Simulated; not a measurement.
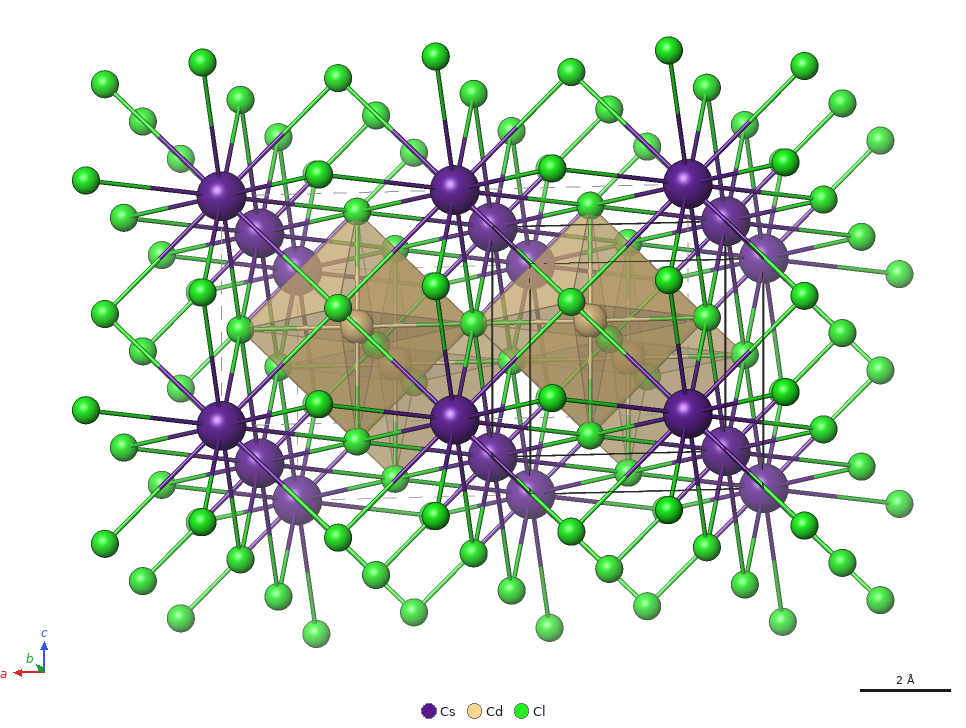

The crystal in a polyhedral representation, seen from a general direction. Shown are 2×2×1 repeats of the unit cell, one of them outlined in solid lines. A few atoms beyond the faces are included.

CsCdCl3, a = 5.28 Å, b = 5.28 Å, c = 5.20 Å, α = 90.00°, β = 90.00°, γ = 90.00°.

Computational set-up: DFT LDA, scalar-relativistic, plane waves, PAW, a cutoff energy of 420 eV, a 6×6×6 k-point mesh, Gaussian smearing of 0.05 eV, no spin polarisation.

### What is the band gap, if any?

A semiconductor at this level, with a gap of 1.44 eV on the k-mesh (the true edges may lie between mesh points, so the gap can be somewhat smaller).

### Which way would the volume go on relaxing?

The computed pressure is -2.8 GPa (stretched: it would shrink).

Starting structure: a structure as deposited in the Crystallography Open Database. The cell was then strained or its atoms displaced on purpose. A calculation with the program used it as input.

Run time: the LDA single point behind this (5 atoms in its input) took 15 s of wall time on one thread of Arm Neoverse V1, with a peak memory of 0.42 GiB. The host was shared, so the time is rough. The program was a development build.
